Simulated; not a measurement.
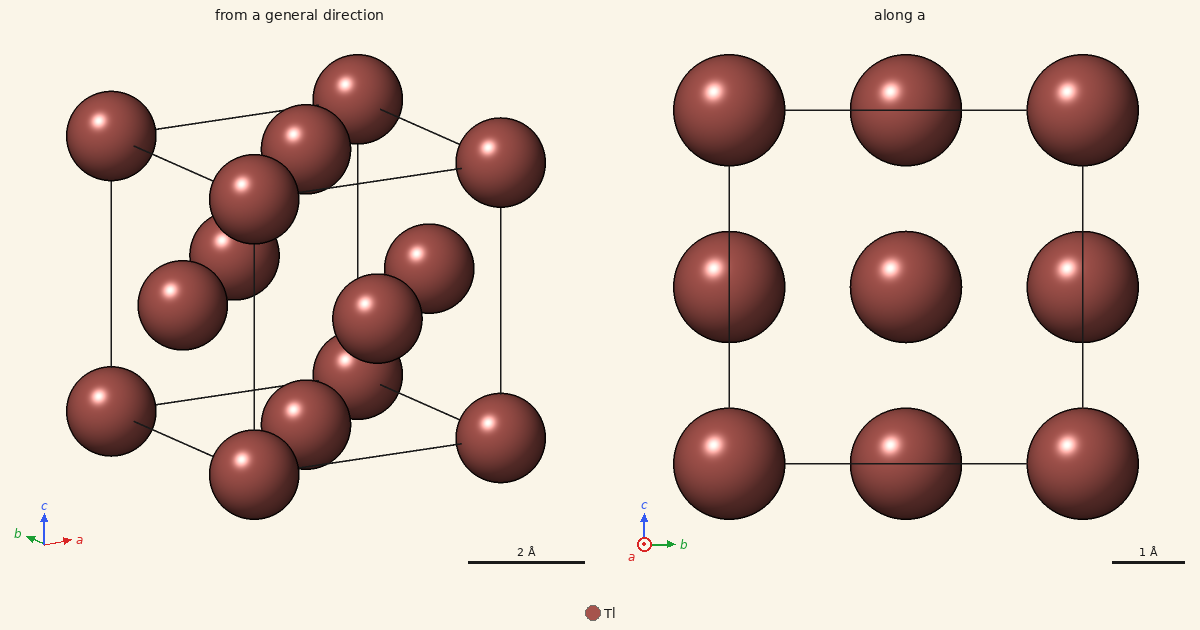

A spheres-only rendering, viewed from a general direction and along the a axis. Atoms at the boundary of the conventional unit cell (the box) are drawn once for each face, edge or corner they touch.

Question: How many atoms does the cell contain?

Answer: 4 (thallium), counting shared atoms by their share.

Question: Lattice type?

Answer: Face-centred cubic.

Question: State the space group and its number.

Answer: Fm-3m (No. 225), with Tl on 4a.

Origin of the cell: a structure listed in the Materials Project. Earlier steps of the study may have refined or changed the cell and positions. It was run through an electronic-structure code as a DFT input.

The LDA single point behind this needed 2.5 s on one thread (processor not recorded). The program was a development build.
